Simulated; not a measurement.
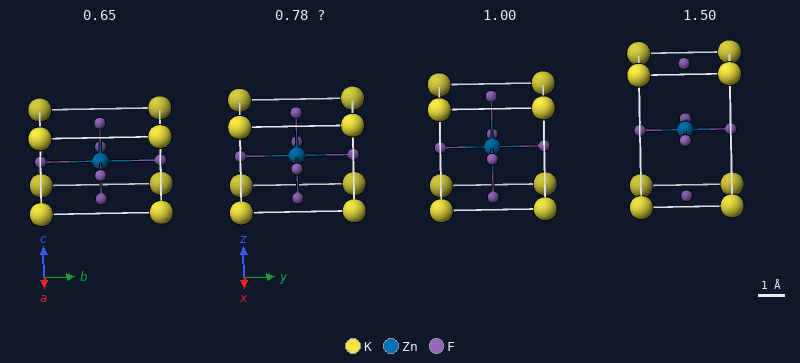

Energy scan for crystalline KZnF3 (Pm-3m), in which the ratio of the cell's length along z to its lengths across, counted as 1 for the reference, is changed at fixed volume (a tetragonal or Bain path), with the atoms kept at their fractional coordinates. x, y and z are the Cartesian axes of the input. A ball-and-stick model of the cell of the calculation, seen along the a axis, with a slight tilt.

The calculation used DFT PBE, scalar-relativistic, plane waves, PAW. Set-up: plane-wave cutoff 420 eV; k-point mesh 6 × 6 × 6; occupations gaussian; smearing width 0.05 eV; no spin polarisation. Energies (free energies at the smearing named) are counted from the cell as listed in its source, which wasn't relaxed.

```tsv
axial ratio over its reference value	energy change (meV/atom)
0.650	875
0.707	485
0.780	?
0.850	79
0.920	19
0.960	4
1.000	0
1.050	6
1.100	22
1.200	77
1.300	160
1.414	287
1.500	404
```

**Fill in the missing row.**

A straight line between the two neighbours gives 278 meV/atom. A cubic through the four nearest rows (0.650, 0.707, 0.850, 0.920) gives, with Lagrange weights, (−0.2324)(875) + (0.7338)(485) + (0.6636)(79) + (−0.1650)(19) = 202 meV/atom. The calculation gives 210 meV/atom, so the cubic is 8 meV/atom too low and the straight line 68 meV/atom too high, as the curve bends upwards here.

The whole profile:

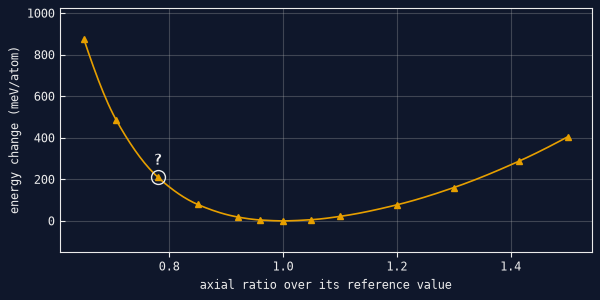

Time and hardware: 13 of the runs behind this (PBE single point; inputs of 5 atoms) needed 3.1 to 5 s of wall time each (median 4.1 s), on one thread of Arm Neoverse V2. Launch command: `dft run input.yaml --threads 1 --pin off --max-ram 2560MiB --backend cpu --events-out ev --progress --plain --runs-dir out`. The hosts were shared with other jobs. The program was a development build.
